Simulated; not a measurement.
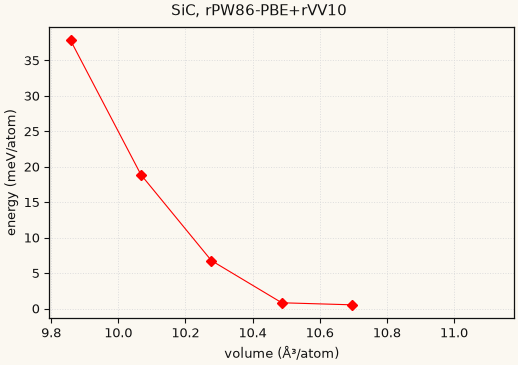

The plot gives the computed energy against volume for SiC, space group P6_3mc (No. 186).

Cell as given: a = 3.095 Å, b = 3.095 Å, c = 15.170 Å, α = 90.00°, β = 90.00°, γ = 120.00°; 12 atoms.

Computed with an electronic-structure code: plane-wave DFT, no spin polarisation; energies at scaled volumes of the given cell, shape and fractions fixed, counted from the fit's minimum, third-order Birch-Murnaghan fit. Level: rPW86-PBE with rVV10.

```tsv
setting	value
k mesh	10×10×2
occupations	Fermi–Dirac
smearing width	0.05 eV
potentials	built-in PAW
wave cutoff	420 eV
density cutoff	2100 eV
```

The points at volume 10.91 Å³/atom and 11.12 Å³/atom are left out of the plot. What values does the calculation give there?

```csv
volume (Å³/atom),energy (meV/atom)
10.91,5.31
11.12,14.73
```

Limits of the calculation: the functional was run on potentials made for another functional; the atomic fractions, and in a volume scan the shape, are frozen while scaling, which makes layered, chain and framework solids too stiff.

The run behind this (12 atoms in its input) took 1.7 min (wall time) on 2 threads of Intel Xeon at 2.5 GHz (Skylake/Cascade Lake). The host was shared, and the program was a development build.
